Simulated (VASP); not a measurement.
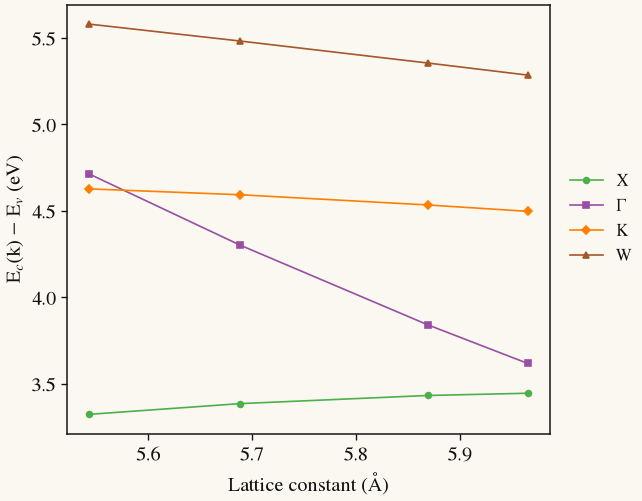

Lowest conduction level at each named k point, counted from the valence-band top at Γ.

System: antifluorite-type Li₂S, space group Fm-3m, 3 atoms in the primitive cell. The cell is scaled uniformly. Method: PBE, VASP PAW PBE potentials, release 64 (Li_sv, S), no spin polarisation, no spin-orbit coupling, 8×8×8 k mesh, 520 eV cutoff (VASP 6.6.1).

Question: How does each level move from a = 5.543 Å to a = 5.966 Å?

Answer: X rises by 0.12 eV, Γ falls by 1.09 eV, K falls by 0.13 eV and W falls by 0.30 eV.

Question: Which of these conduction levels is lowest, and does that change?

Answer: The lowest is the one at X, over the whole range, so among these points the gap stays indirect.

Question: What are the deformation potentials dE/d ln V?

Answer: Straight lines against ln V have slopes of +0.6 eV at X, −5.0 eV at Γ, −0.6 eV at K and −1.3 eV at W.

The values:
| cell | X (eV) | Γ (eV) | K (eV) | W (eV) |
| --- | --- | --- | --- | --- |
| a = 5.543 Å | 3.32 | 4.71 | 4.63 | 5.58 |
| a = 5.689 Å | 3.39 | 4.30 | 4.59 | 5.48 |
| a = 5.869 Å | 3.43 | 3.84 | 4.53 | 5.35 |
| a = 5.966 Å | 3.44 | 3.62 | 4.50 | 5.29 |

LDA, GGA and most meta-GGA functionals understate gaps.

Run times: 4 timed runs behind this (PBE single point; inputs of 3 atoms) took 11 to 50 s of wall time each, on one MPI rank of Intel Xeon 6975P-C (Granite Rapids) or Intel Xeon Platinum 8175M (Skylake/Cascade Lake). Launch command: `mpirun -np 1 vasp_std > vasp.out`. The hosts were shared with other jobs.
